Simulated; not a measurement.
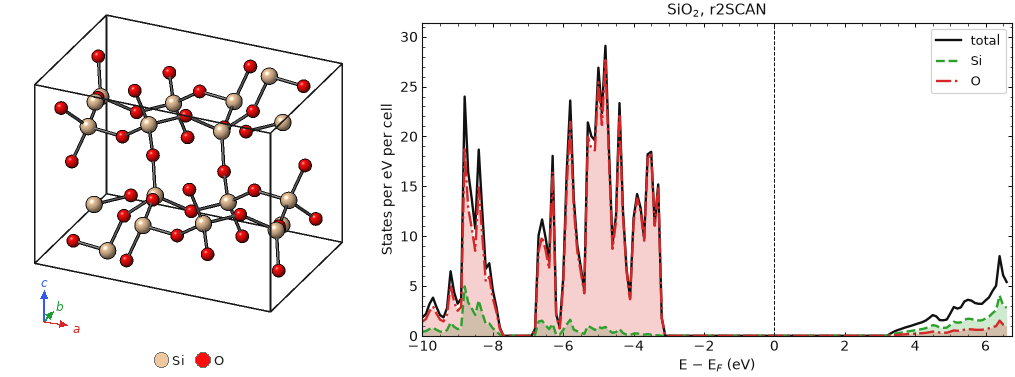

Density of states, beside the structure. Energies are counted from the Fermi level. The partial curves are projected on Löwdin-orthogonalised atomic shells; they sum to less than the total at higher energies, where shells without a projector contribute.

Calculation on SiO₂, space group R-3, 18 atoms in the cell.

DFT r2SCAN, scalar-relativistic, plane waves, PAW, no spin polarisation, 6×6×6 k mesh.

### Is there a gap at the Fermi level, and how wide?

There is a gap; over the k points computed it is 6.44 eV.

### How wide is the upper valence band?

The upper group of valence states starts about 3.6 eV under the valence-band top (which lies at −3.2 eV on this axis), with a gap beneath it; it holds about 48 electrons a cell.

### Which states form the top of the valence band?

By projected weight, the top eV of the valence band is O almost alone.

Time and hardware: a run of the r2SCAN single point behind this (18 atoms in its input) took 68 s of wall time on 4 threads of Intel Xeon 6975P-C (Granite Rapids), with a peak memory of 3.5 GiB. The host was shared with other jobs. The program was a development build.
